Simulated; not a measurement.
Be2TlBO3F2 (space group R32, No. 155). Coordinates: the end point of a relaxation with the program, DFT, PBE-D3(BJ), plane waves, PAW.

```yaml
crystal:
  lattice:
    - [4.47288, 0.00000, 0.00000]
    - [-2.23644, 3.87363, 0.00000]
    - [0.00000, 0.00000, 20.75406]
  atoms:
    - { symbol: Be, position: [0.33333, 0.66667, 0.85990] }
    - { symbol: Be, position: [0.00000, 0.00000, 0.80677] }
    - { symbol: Tl, position: [0.00000, 0.00000, 0.00000] }
    - { symbol: B, position: [0.66667, 0.33333, 0.83333] }
    - { symbol: O, position: [0.35838, 0.02504, 0.83333] }
    - { symbol: O, position: [0.97496, 0.33333, 0.83333] }
    - { symbol: O, position: [0.66667, 0.64162, 0.83333] }
    - { symbol: F, position: [0.33333, 0.66667, 0.93453] }
    - { symbol: F, position: [0.00000, 0.00000, 0.73214] }
    - { symbol: Be, position: [0.00000, 0.00000, 0.19323] }
    - { symbol: Be, position: [0.66667, 0.33333, 0.14010] }
    - { symbol: Tl, position: [0.66667, 0.33333, 0.33333] }
    - { symbol: B, position: [0.33333, 0.66667, 0.16667] }
    - { symbol: O, position: [0.02504, 0.35838, 0.16667] }
    - { symbol: O, position: [0.64162, 0.66667, 0.16667] }
    - { symbol: O, position: [0.33333, 0.97496, 0.16667] }
    - { symbol: F, position: [0.00000, 0.00000, 0.26786] }
    - { symbol: F, position: [0.66667, 0.33333, 0.06547] }
    - { symbol: Be, position: [0.66667, 0.33333, 0.52657] }
    - { symbol: Be, position: [0.33333, 0.66667, 0.47343] }
    - { symbol: Tl, position: [0.33333, 0.66667, 0.66667] }
    - { symbol: B, position: [0.00000, 0.00000, 0.50000] }
    - { symbol: O, position: [0.69171, 0.69171, 0.50000] }
    - { symbol: O, position: [0.30829, 0.00000, 0.50000] }
    - { symbol: O, position: [0.00000, 0.30829, 0.50000] }
    - { symbol: F, position: [0.66667, 0.33333, 0.60120] }
    - { symbol: F, position: [0.33333, 0.66667, 0.39880] }
```

Describe how the polyhedra about Be are linked (bonds: Be–F below 1.7 Å and Be–O below 1.9 Å).

Be: BeO3F tetrahedron, sharing corners with three neighbours.

They form layers of corner-sharing tetrahedra parallel to (001). Their corner atoms also have B as close neighbours (those links are not drawn).

Centre to centre across a shared corner: 2.81 Å.

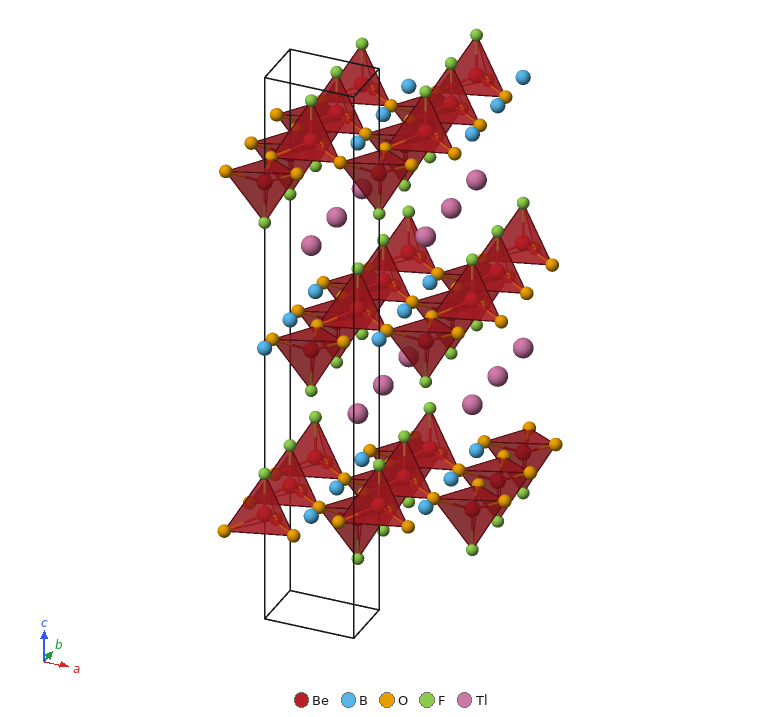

Polyhedra are drawn about Be (bonds: Be–F below 1.7 Å and Be–O below 1.9 Å); other atoms are plain spheres.

The PBE-D3(BJ) relaxation behind this (9 atoms in its input) took 48 s of wall time on 2 threads (processor not recorded). Launch command: `dft run input.yaml --threads 2 --pin off --max-ram 18432MiB --backend cpu --events-out ev --progress --plain --runs-dir out`. The program was a development build.
